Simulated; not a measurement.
System: rocksalt LiF, space group Fm-3m, 2 atoms in the primitive cell; cubic a = 4.028 Å. The screening parameter of a hybrid of HSE form with 25 % short-range exact exchange is varied; a larger ω cuts the exact exchange off at shorter range. The program; built-in PAW, no spin polarisation, no spin-orbit coupling, 6×6×6 k mesh, 420 eV cutoff, Fermi-Dirac smearing of 0.05 eV.

At ω = 0.3 Å⁻¹ the lowest conduction levels at the points plotted lie 11.11 eV (Γ) and 12.84 eV (L) above the valence top at Γ.

How does each level move from ω = 0.1 Å⁻¹ to ω = 0.6 Å⁻¹?

Answer. Γ falls by 1.39 eV and L falls by 1.40 eV. The lowest is the one at Γ, over the whole range, so among these points the gap stays direct.

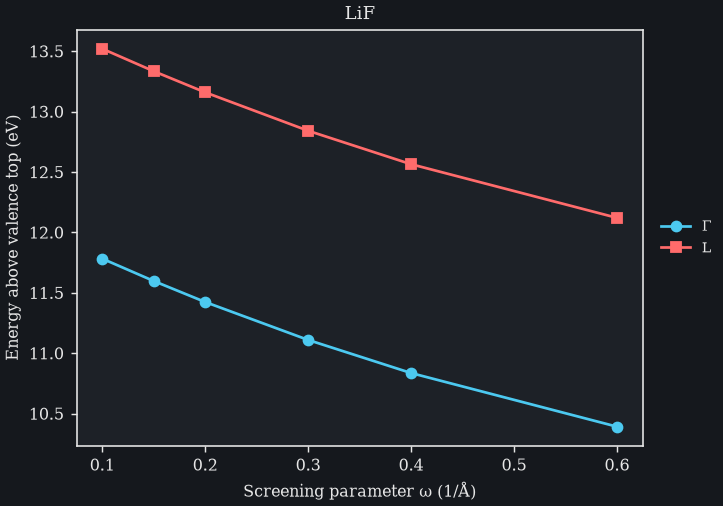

Lowest conduction level at each named k point, counted from the valence-band top at Γ.

```csv
screening,Γ (eV),L (eV)
ω = 0.1 Å⁻¹,11.78,13.52
ω = 0.15 Å⁻¹,11.60,13.33
ω = 0.2 Å⁻¹,11.42,13.16
ω = 0.3 Å⁻¹,11.11,12.84
ω = 0.4 Å⁻¹,10.84,12.56
ω = 0.6 Å⁻¹,10.39,12.12
```

The k mesh is coarse, so the values aren't converged, least of all with exact exchange. The PAW data sets were made with another functional.

Timing: 6 timed runs behind this (inputs of 2 atoms) took 9.1 to 10 s of wall time each (median 9.4 s), on 2 threads of AMD EPYC 7571. Launch command: `dft run input.yaml --threads 2 --pin off --max-ram 5632MiB --backend cpu --events-out ev --progress --plain --runs-dir out`. The hosts were shared, and the program was a development build.
